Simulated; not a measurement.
**Sn4HO8: geometry relaxation (part 1 of 4)**

The run: geometry relaxation of Sn4HO8 (slab, 13 atoms in the cell). Method and program: DFT PBEsol, scalar-relativistic, plane waves, PAW, spin-polarised.

The structure derives from a Materials Project entry. The input holds or restrains some coordinates. It belongs to a series of runs on one base structure; here: H put at a top O site.

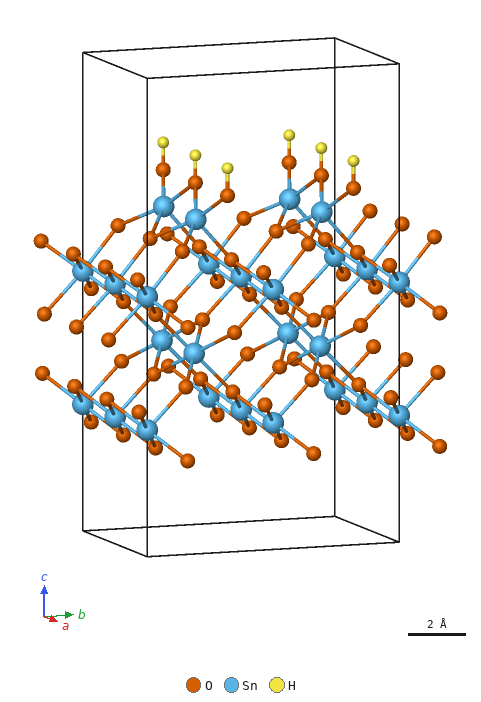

Fig. 1: The structure as given in the input (ball-and-stick view of the 2 × 2 repeat of the cell, with the vacuum cut short, seen slightly off an axis; bonded neighbours outside the cell are drawn too). An atom can appear more than once, as a periodic image.

**Key numbers**

```tsv
quantity	value
outcome	converged under the restraints of the input
electrons treated	105
free energy	−28299.3201 eV
work function, top face	2.67 eV
work function, bottom face	5.91 eV
Fermi energy	1.144 eV
gap on the k-point mesh	none (metallic)
net moment of the cell	0.00 μB
integrated absolute moment	0.00 μB
final volume	429.02 Å³
work function (upper face)	2.67 eV
largest force (length of the vector) at the end, held atoms and coordinates included	2.356 eV/Å
hardware	2 threads of Intel Xeon @ 2.50GHz (Skylake/Cascade Lake), 189 GiB of memory available, shared host
wall time	28 min (CPU time 53 min)
peak memory	1.2 GiB
```

Warnings of the run: starting moments were lost or changed; the exchange-correlation potential is rough where the density is thin.

**Input**
```yaml
crystal:
  lattice:
    - [3.2119791572, 0.0, 0.0]
    - [0.0, 4.7700658454, 0.0]
    - [0.0, 0.0, 28.0012228805]
  atoms:
    - { symbol: O, position: [0.5, 0.1936529226, 0.3035581709] }
    - { symbol: Sn, position: [0.0, 0.0, 0.3365609493] }
    - { symbol: O, position: [0.5, 0.8063470774, 0.3695637278] }
    - { symbol: O, position: [0.0, 0.3063470774, 0.388709054] }
    - { symbol: Sn, position: [0.5, 0.5, 0.4217118325] }
    - { symbol: O, position: [0.0, 0.6936529226, 0.4547146109] }
    - { symbol: O, position: [0.5, 0.1947144516, 0.4742368542] }
    - { symbol: Sn, position: [0.0, -0.0001126388, 0.5069996989] }
    - { symbol: O, position: [0.5, 0.796062898, 0.5388997263] }
    - { symbol: O, position: [0.0, 0.278765725, 0.5625022601] }
    - { symbol: Sn, position: [0.5, 0.5126114178, 0.593057904] }
    - { symbol: O, position: [0.0, 0.6372830744, 0.630566856] }
    - { symbol: H, position: [0.0, 0.6372830744, 0.6655653274], spin: 1.0 }
basis:
  ecutwfc: 420
kpoints:
  mp_grid: { grid: [8, 6, 1] }
hamiltonian:
  xc: pbesol
scf:
  occupations: { method: gaussian, width: 0.05 }
output:
  forces: true
  eigenvalues: true
  populations: true
  write_density: true
  write_potential: true
  elf: true
  volumetric_format: npy
magnetization:
  spin_polarized: true
relax:
  adjacent_minimum: "off"
  f_tol: 0.03
  max_steps: 70
  constraints: [{ sites: [0, 1, 2, 3, 4, 5] }]
efield:
  axis: 3
  dipole_correction: true
  ramp_width: 0.04
```

Command:
```bash
dft run input.yaml --threads 2 --pin off --max-ram 5120MiB --backend cpu --events-out ev --progress --plain --runs-dir out
```

**Output**
```
Engine: dft, x86_64-unknown-linux-gnu
Pseudopotentials: kind: paw
Pseudopotential: O, paw, valence charge 6, recommended cutoff 420 eV (normal), O.paw
Pseudopotential: Sn, paw, valence charge 14, recommended cutoff 420 eV (normal), Sn.paw
Pseudopotential: H, paw, valence charge 1, recommended cutoff 420 eV (normal), H.paw
Functional definition: PBEsol
  exchange = pbesol_x
  correlation = pbesol_c
Crystal: 13 atoms, lattice volume = 429.017 Å³
Basis set: ecut = 420 eV, 8385 PW (Γ), exchange–correlation on 48×64×384 points (8 copies of the dense FFT grid, shifted against one another)
Bands: 66, of which v1, the nominal top of the filled ones, is band 53 counted from 1 (52 counted from 0)
Symmetry: 2 space group operations
k-points: 20 of 48 (time reversal used)
Non-local potential: O, projectors of the file, l = 0: 2, l = 1: 2, l = 2: 1
Non-local potential: Sn, projectors of the file, l = 0: 2, l = 1: 2, l = 2: 2, l = 3: 2
Non-local potential: H, projectors of the file, l = 0: 2, l = 1: 1
PAW form: soft (Blöchl's): semilocal exchange-correlation on the pseudo side does not see the compensation charge
PAW frozen core: O, regenerated for the run's functional, and the local potential with it (the file was generated under x = pbe(κ = 0.804, μ = 0.2195149727645171), c = pbe(β = 0.06672455060314922))
PAW frozen core: Sn, regenerated for the run's functional, and the local potential with it (the file was generated under x = pbe(κ = 0.804, μ = 0.2195149727645171), c = pbe(β = 0.06672455060314922))
PAW one-centre angular grid: O, 110 points (default); XC on 64 Gauss nodes
PAW one-centre angular grid: Sn, 590 points (default); XC on 64 Gauss nodes
PAW one-centre angular grid: H, 110 points (default); XC on 64 Gauss nodes
Initial density: superposition of atomic densities (neutral atoms: chi_scale 0, normalization atom)
Starting moments: Σ|m| = 1 μB on 1 of 13 sites
Initial wavefunctions: pseudopotential atomic-orbital guess
Functional: x = pbesol(κ = 0.804, μ = 0.12345679012345678), c = pbesol(β = 0.046)
SCF iter   1: F=—  HF=-28310.787067 eV  |F-HF|=—  |Δ(HF+E_count)|=         —  Δρ=4.86e-2 (↑4.79e-2 ↓4.86e-2)  dr2=4.79e1  dr2_m=3.66e-1  M=0.087 μB ∫|m|=0.209 μB  β_m=0.30  ethr=3.10e-3  p=-0.000 e·Å  D=-8.58e-7 V/Å  ΔV_dip=0.00 eV  dr2_dipole=4.33e0  V_vac-E_F(+/−)=6.31/6.31 eV  ⟨swp⟩=7.1  Hψ=11875  notcnv=0  defer=18
efield: sawtooth ramp at fractional position 0.9646 (placed from the atoms, in the widest stretch of the axis that holds none; the zero of the levels goes with the place), width 0.0400; the density the first Hamiltonian is built on has a dipole p = -0.000 e·Å; the dipole correction subtracts the counter field D = -8.58e-7 V/Å, which shifts the + side's vacuum level by +0.00 eV against the − side's; the planar-averaged density in the ramp window peaks in size at 2.6e-6 e/Å³
preconditioner: auto → LDOS  [metal: Δε(μ)=0.037 eV  Ē_g=18.967 eV  σ=0.050 eV  W_gap=0.36  n_scr=66 (ndim 8)  ℏωp=18.4 eV  f_vac=0.587  D(μ)=1.87/eV (n_scr^D=6)]
spin=Collinear: LDOS preconditioning applied to the charge; magnetization (m = ρ↑ − ρ↓) channel mixes plain (no charge-response kernel on spin).
SCF iter   2: F=—  HF=-28302.225232 eV  |F-HF|=—  |Δ(HF+E_count)|=    8.56e0  Δρ=2.62e-2 (↑2.55e-2 ↓2.62e-2)  dr2=1.60e1  dr2_m=1.94e-1  M=0.025 μB ∫|m|=0.157 μB  β_m=0.30  ethr=3.10e-3  p=0.120 e·Å  D=5.06e-2 V/Å  ΔV_dip=-1.42 eV  dr2_dipole=2.18e0  V_vac-E_F(+/−)=4.69/6.10 eV  ⟨swp⟩=3.4  Hψ=5795  notcnv=0  defer=340  κ⁻¹=1.0e0(r=1)
SCF iter   3: F=—  HF=-28299.039576 eV  |F-HF|=—  |Δ(HF+E_count)|=    3.19e0  Δρ=1.27e-2 (↑1.19e-2 ↓1.27e-2)  dr2=1.86e0  dr2_m=9.45e-2  M=0.071 μB ∫|m|=0.156 μB  β_m=0.30  ethr=3.10e-3  p=0.304 e·Å  D=1.28e-1 V/Å  ΔV_dip=-3.59 eV  dr2_dipole=2.37e-1  V_vac-E_F(+/−)=2.27/5.85 eV  ⟨swp⟩=3.5  Hψ=5429  notcnv=0  defer=315  κ⁻¹=3.0e-2(r=2)
SCF iter   4: F=—  HF=-28298.777719 eV  |F-HF|=—  |Δ(HF+E_count)|=   2.62e-1  Δρ=6.02e-3 (↑5.15e-3 ↓6.02e-3)  dr2=3.03e-1  dr2_m=5.06e-2  M=0.093 μB ∫|m|=0.150 μB  β_m=0.30  ethr=1.77e-3  p=0.375 e·Å  D=1.58e-1 V/Å  ΔV_dip=-4.43 eV  dr2_dipole=8.82e-4  V_vac-E_F(+/−)=1.57/5.99 eV  ⟨swp⟩=4.0  Hψ=4399  notcnv=0  defer=290  κ⁻¹=1.5e-3(r=3)
SCF iter   5: F=—  HF=-28298.787363 eV  |F-HF|=—  |Δ(HF+E_count)|=   9.64e-3  Δρ=3.44e-3 (↑3.09e-3 ↓3.44e-3)  dr2=6.02e-2  dr2_m=2.90e-2  M=0.055 μB ∫|m|=0.104 μB  β_m=0.30  ethr=2.88e-4  p=0.361 e·Å  D=1.52e-1 V/Å  ΔV_dip=-4.27 eV  dr2_dipole=9.36e-3  V_vac-E_F(+/−)=1.70/5.97 eV  ⟨swp⟩=3.6  Hψ=3565  notcnv=0  defer=290  κ⁻¹=8.0e-4(r=4)
SCF iter   6: F=—  HF=-28298.811960 eV  |F-HF|=—  |Δ(HF+E_count)|=   2.46e-2  Δρ=2.28e-3 (↑2.25e-3 ↓2.28e-3)  dr2=1.71e-2  dr2_m=1.64e-2  M=0.050 μB ∫|m|=0.086 μB  β_m=0.30  ethr=5.73e-5  p=0.342 e·Å  D=1.44e-1 V/Å  ΔV_dip=-4.04 eV  dr2_dipole=1.73e-3  V_vac-E_F(+/−)=1.92/5.96 eV  ⟨swp⟩=3.5  Hψ=3566  notcnv=0  defer=291  κ⁻¹=3.3e-4(r=5)
SCF iter   7: F=—  HF=-28298.826175 eV  |F-HF|=—  |Δ(HF+E_count)|=   1.42e-2  Δρ=1.60e-3 (↑1.60e-3 ↓1.56e-3)  dr2=3.10e-3  dr2_m=9.37e-3  M=0.043 μB ∫|m|=0.071 μB  β_m=0.42  ethr=1.63e-5  p=0.331 e·Å  D=1.40e-1 V/Å  ΔV_dip=-3.91 eV  dr2_dipole=8.96e-4  V_vac-E_F(+/−)=2.03/5.95 eV  ⟨swp⟩=2.8  Hψ=3969  notcnv=0  defer=296
Mixer restart at iter 7: flushing history
spin-set hold released at iteration 7 (site moments contracting): the magnetisation degrees of freedom join the quasi-Newton model from the next iteration; the mixer history was flushed
SCF iter   8: F=—  HF=-28298.835418 eV  |F-HF|=—  |Δ(HF+E_count)|=   9.24e-3  Δρ=1.07e-3 (↑1.07e-3 ↓1.04e-3)  dr2=2.02e-3  dr2_m=4.15e-3  M=0.036 μB ∫|m|=0.055 μB  β_m=1.20  ethr=2.95e-6  p=0.329 e·Å  D=1.39e-1 V/Å  ΔV_dip=-3.89 eV  dr2_dipole=7.39e-4  V_vac-E_F(+/−)=2.05/5.94 eV  ⟨swp⟩=2.2  Hψ=4460  notcnv=0  defer=296  κ⁻¹=1.0e0(r=1)
density mixer auto → broyden: no gap read (density of states about μ 0.17 of a free-electron gas's, 66 screened modes)
SCF iter   9: F=—  HF=-28298.843374 eV  |F-HF|=—  |Δ(HF+E_count)|=   7.96e-3  Δρ=1.26e-4 (↑1.14e-4 ↓1.26e-4)  dr2=4.96e-4  dr2_m=8.74e-6  M=0.013 μB ∫|m|=0.015 μB  β_m=0.65  ethr=1.92e-6  p=0.324 e·Å  D=1.37e-1 V/Å  ΔV_dip=-3.82 eV  dr2_dipole=1.72e-4  V_vac-E_F(+/−)=2.11/5.93 eV  ⟨swp⟩=3.0  Hψ=5673  notcnv=0  defer=296  κ⁻¹=2.7e-2(r=2)
SCF iter  10: F=—  HF=-28298.843543 eV  |F-HF|=—  |Δ(HF+E_count)|=   1.70e-4  Δρ=1.20e-4 (↑1.00e-4 ↓1.20e-4)  dr2=2.44e-4  dr2_m=2.73e-5  M=0.006 μB ∫|m|=0.008 μB  β_m=0.40  ethr=4.72e-7  p=0.322 e·Å  D=1.36e-1 V/Å  ΔV_dip=-3.80 eV  dr2_dipole=6.56e-5  V_vac-E_F(+/−)=2.12/5.93 eV  ⟨swp⟩=2.0  Hψ=3526  notcnv=0  defer=296  κ⁻¹=2.8e-3(r=3)
SCF iter  11: F=—  HF=-28298.843643 eV  |F-HF|=—  |Δ(HF+E_count)|=   9.94e-5  Δρ=3.97e-5 (↑3.75e-5 ↓3.97e-5)  dr2=4.06e-5  dr2_m=2.80e-6  M=-0.004 μB ∫|m|=0.005 μB  β_m=0.57  ethr=2.32e-7  p=0.319 e·Å  D=1.34e-1 V/Å  ΔV_dip=-3.77 eV  dr2_dipole=9.18e-7  V_vac-E_F(+/−)=2.15/5.92 eV  ⟨swp⟩=2.4  Hψ=4580  notcnv=0  defer=296  κ⁻¹=3.7e-4(r=4)
SCF iter  12: F=—  HF=-28298.843681 eV  |F-HF|=—  |Δ(HF+E_count)|=   3.85e-5  Δρ=2.30e-5 (↑2.30e-5 ↓2.18e-5)  dr2=2.33e-5  dr2_m=6.48e-7  M=-0.002 μB ∫|m|=0.003 μB  β_m=1.20  ethr=2.14e-8  p=0.319 e·Å  D=1.34e-1 V/Å  ΔV_dip=-3.77 eV  dr2_dipole=1.83e-8  V_vac-E_F(+/−)=2.15/5.92 eV  ⟨swp⟩=31.1  Hψ=31181  notcnv=0  κ⁻¹=2.5e-4(r=5)
SCF iter  13: F=—  HF=-28298.843696 eV  |F-HF|=—  |Δ(HF+E_count)|=   1.51e-5  Δρ=1.09e-5 (↑8.06e-6 ↓1.09e-5)  dr2=4.44e-6  dr2_m=8.67e-8  M=-0.002 μB ∫|m|=0.002 μB  β_m=0.59  ethr=2.14e-8  p=0.318 e·Å  D=1.34e-1 V/Å  ΔV_dip=-3.75 eV  dr2_dipole=6.24e-7  V_vac-E_F(+/−)=2.17/5.92 eV  ⟨swp⟩=19.2  Hψ=25327  notcnv=0  κ⁻¹=4.3e-5(r=6)
SCF iter  14: F=—  HF=-28298.843699 eV  |F-HF|=—  |Δ(HF+E_count)|=   2.36e-6  Δρ=6.15e-6 (↑5.93e-6 ↓6.15e-6)  dr2=3.52e-7  dr2_m=8.23e-8  M=0.001 μB ∫|m|=0.001 μB  β_m=0.67  ethr=4.23e-9  p=0.318 e·Å  D=1.34e-1 V/Å  ΔV_dip=-3.75 eV  dr2_dipole=1.92e-8  V_vac-E_F(+/−)=2.17/5.92 eV  ⟨swp⟩=16.7  Hψ=24210  notcnv=0  κ⁻¹=1.2e-5(r=7)
SCF iter  15: F=-28298.843702 eV  HF=-28298.843701 eV  |F-HF|=1.13e-6  |Δ(HF+E_count)|=   2.50e-6  Δρ=2.93e-6 (↑2.81e-6 ↓2.93e-6)  dr2=1.37e-7  dr2_m=1.24e-8  M=0.000 μB ∫|m|=0.001 μB  ethr=3.35e-10  p=0.318 e·Å  D=1.34e-1 V/Å  ΔV_dip=-3.75 eV  dr2_dipole=3.37e-9  V_vac-E_F(+/−)=2.17/5.92 eV  ⟨swp⟩=15.8  Hψ=21622  notcnv=0
WARN: the starting moments were not kept: the SCF closed with an absolute magnetisation of 5.2e-4 μB, where they sum to 1 μB in size (1 site). That is at most 0.1 of that sum. Measured as dr2_m measures the in/out step, that magnetisation stands 2.2e-8 eV from none, at or under the dr2_threshold of 2.3e-5 eV: it is no larger than a step whose dr2_m would equal this threshold. The system may hold no moment; this SCF shows only that its start led to no more than that. To try another start: raise the starting moments (crystal.atoms[].spin, magnetization.per_species, magnetization.initial_magnetization, or on a non-collinear deck that types none of these the spinor_matrix: blocks that start its atoms; where the total moment is fixed, keep their sum and leave initial_magnetization as it is; typed ones take the place of any that the run laid by itself, positive ones on a crystal's lanthanoids without a Hubbard term where scf.initial_density.shell_occupations: [] is typed) or, if the notice of its spin-set hold's release reads "site moments contracting" or "site moments show no strong build", lengthen the hold (scf.mixing.spin_hold: { on: { confirm: 4 } }). Each may lead to a state that holds a moment. A second SCF, from the converged charge density, with the starting moments and any scf.initial_density.shell_occupations laid on it anew, would have followed, and was not run: the deck does not ask for one (magnetization.retry_lost_moments is false, the default). To let it run, set magnetization.retry_lost_moments: true and run the deck again, where that key's refused combinations let it; where memory then withholds it, that run's warning says so.
SCF 1 converged in 15 iterations: F = -28298.843702 eV  dr2 = 1.37e-7
  greatest PAW one-centre occupation: 0.996 electrons in one spin orbital (limit 2), on the Sn atom at site 7 (counted from 0), in its partial waves of l = 2
relax step   1: F+E_penalty+E_count = -28298.84370247 eV  Δ(F+E_penalty+E_count) = +0.000e0 eV  max|allowed force component| = 2.914e0 eV/Å  Δτ_max = 0.0000 Å  (15 SCF iters, dr2 threshold 2.25e-5 eV, accepted)
Initial density: handed on by an earlier stage of this run
Starting moments: Σ|m| = 1 μB on 1 of 13 sites; this step starts from the density that it was given
Initial wavefunctions: those handed on with the density
iter 1 solved again at ethr=2.93e-4 eV; its pass at ethr=3.10e-3 eV (dr2=3.08e-1 eV) is discarded
```
